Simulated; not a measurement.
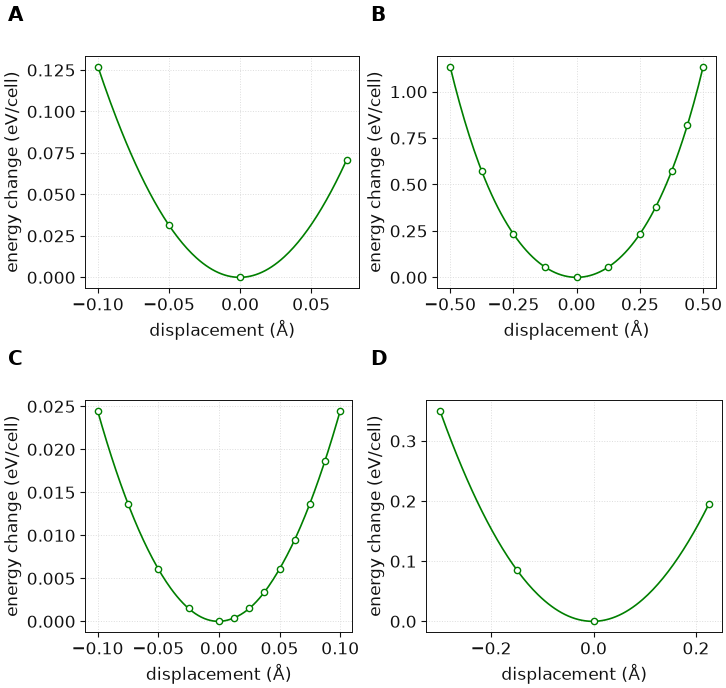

Each panel shows the energy change against displacement for one of these solids: ScAl₂, Fd-3m (No. 227), 17.8 Å³/atom, moved element Al, direction [0.0, -0.70711, -0.70711]; TaRu, P4/mmm (No. 123), 15.8 Å³/atom, moved element Ru, direction [0.57735, 0.57735, 0.57735]; TiO, Pm-3m (No. 221), 10.9 Å³/atom, moved element O, direction [-1.0, 0.0, 0.0]; TiSi, Amm2 (No. 38), 14.7 Å³/atom, moved element Ti, direction [0.70711, -0.70711, 0.0].

Computed with an electronic-structure code: all atoms of one element of a crystal moved along a line, all else fixed, by plane-wave density functional theory with PAW datasets, free energies less that of the undisturbed cell, pressure positive in compression; scalar-relativistic. Level: PBEsol, no spin polarisation.

### Match the panels to the solids.

A is TiO (energy change from 0.0000 eV/cell to 0.1271 eV/cell); B is TiSi (energy change from 0.00 eV/cell to 1.14 eV/cell); C is TaRu (energy change from 0.0000 eV/cell to 0.0245 eV/cell); D is ScAl₂ (energy change from 0.0000 eV/cell to 0.3506 eV/cell).

For TaRu, limits of the calculation: reference crystal is not relaxed.

For TiO, limits of the calculation: no spin polarisation, a magnetic state may lie lower.

For TiSi, limits of the calculation: reference crystal is not relaxed.

Run times: 24 of the runs behind this (PBEsol single point; inputs of 2 to 6 atoms) took 9.2 to 74 s of wall time each (median 63 s), on one thread of various AMD EPYC, Arm Neoverse and Intel Xeon processors. Launch command: `dft run input.yaml --threads 1 --pin off --max-ram 2560MiB --backend cpu --events-out ev --progress --plain --runs-dir out`. The hosts were shared, so the times are rough. The program was a development build.
